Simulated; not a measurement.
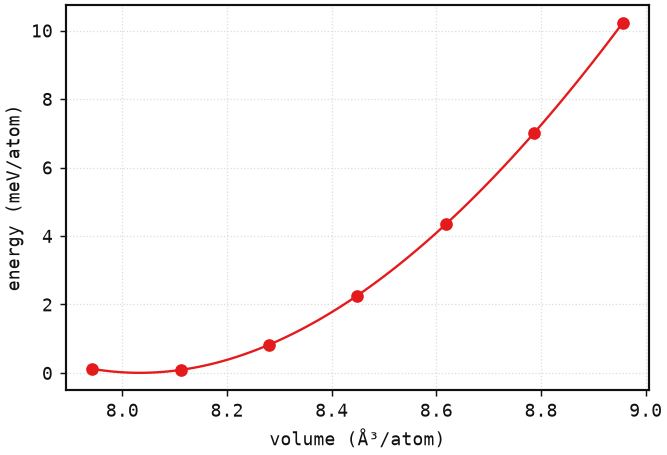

The picture above shows the energy against volume for LiH, space group Fm-3m (No. 225).

The given structure:
```xyz
2
Lattice="0.0000 2.0368 2.0368 2.0368 0.0000 2.0368 2.0368 2.0368 0.0000" Properties=species:S:1:pos:R:3 pbc="T T T"
Li    0.0000    0.0000    0.0000
H     2.0368    2.0368    2.0368
```

How it was computed, with an electronic-structure code: all-electron LAPW DFT, no spin polarisation; energies at scaled volumes of the given cell, shape and fractions fixed, counted from the fit's minimum, third-order Birch-Murnaghan fit. Level: r2SCAN.

k mesh 11×11×11; occupations Fermi–Dirac; smearing width 0.05 eV; potentials all electron LAPW, scalar relativistic; program settings basis error eV/atom 0.001.

This calculation gives: equilibrium volume 8.03 Å³/atom and bulk modulus 36.1 GPa.

Now Li is replaced by Cs on all its sites, which gives CsH in the same structure. The second calculation uses k mesh 7×7×7. Predict the effect.

The equilibrium volume rises from 8.03 to 32.45 Å³/atom (+304 %) and the bulk modulus falls from 36.1 to 9.7 GPa (−73 %).

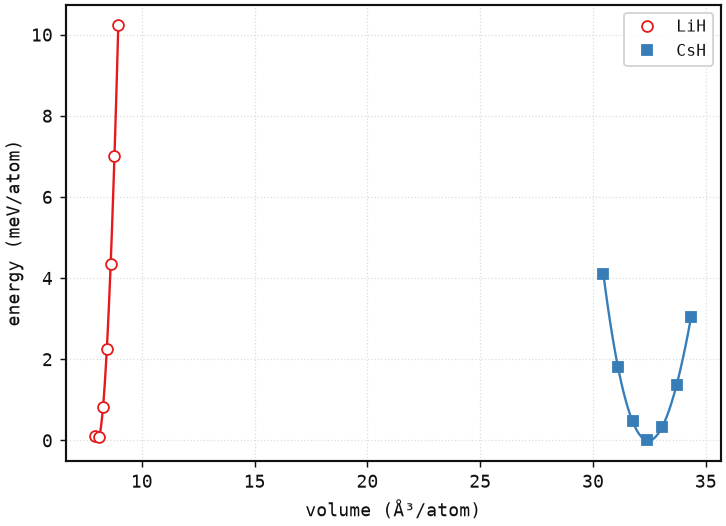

The two results together.

V0 and the bulk modulus come from third-order Birch–Murnaghan fits.

Cost: of two timed runs behind this (r2SCAN equation of state; inputs of 2 atoms), the shorter needed 16 s of wall time and the longer 24 s, on one thread of AMD EPYC 7R43 (Zen 3) or Arm Neoverse V1. The hosts were shared, so the times are rough. The program was a development build.
